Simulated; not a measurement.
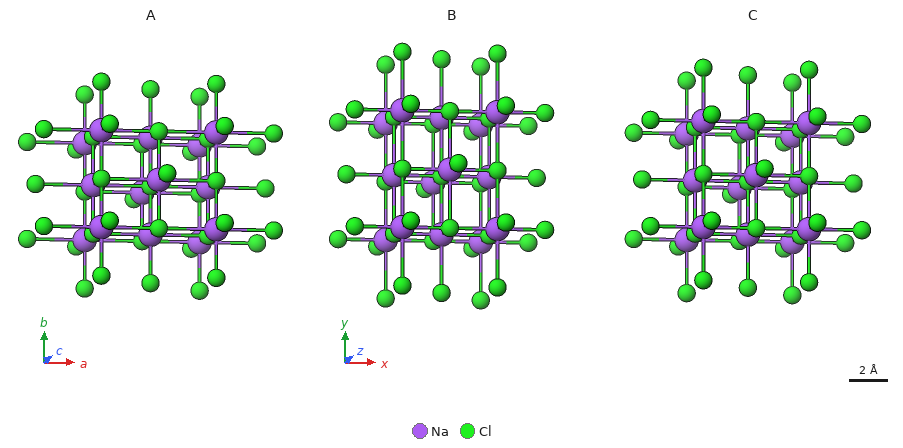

Energy scan for crystalline NaCl (Fm-3m), in which the cell is strained along x and oppositely along y, with the atoms kept at their fractional coordinates. x, y and z are the Cartesian axes of the input. The picture is a ball-and-stick view of the conventional cell (4 times the calculation's cell), seen along the c axis, with a slight tilt. Lengths and directions refer to the drawn axes.

Theory: DFT PBEsol, scalar-relativistic, plane waves, PAW. Set-up: plane-wave cutoff 420 eV; k-point mesh 8 × 8 × 8; occupations gaussian; smearing width 0.05 eV; no spin polarisation. Energies (free energies at the smearing named) are counted from the cell as listed in its source, which wasn't relaxed.

> Rank the frames from lowest to highest energy.

Lowest first: C (the strain 0.00, 0.0 meV/atom), A (the strain 0.0875, 43.4 meV/atom), B (the strain −0.10, 59.0 meV/atom). Over the whole scan: the lowest computed point lies at the strain 0.00 (0.0 meV/atom). The unrelaxed reference is under a pressure of −0.8 GPa. The distortion takes the space group from Fm-3m to Fmmm. At the strain −0.10 the cell of the drawing goes a 5.663 → 5.097 Å, b 5.663 → 6.230 Å.

Time and hardware: 9 of the runs behind this (PBEsol single point; inputs of 2 atoms) needed 0.87 to 3.2 s of wall time each (median 3.1 s), on one thread of Arm Neoverse V2 (where recorded). Launch command of the longest: `dft run input.yaml --threads 1 --pin off --max-ram 1228MiB --backend cpu --events-out ev --progress --plain --runs-dir out`. Some hosts were shared, and the program was a development build.
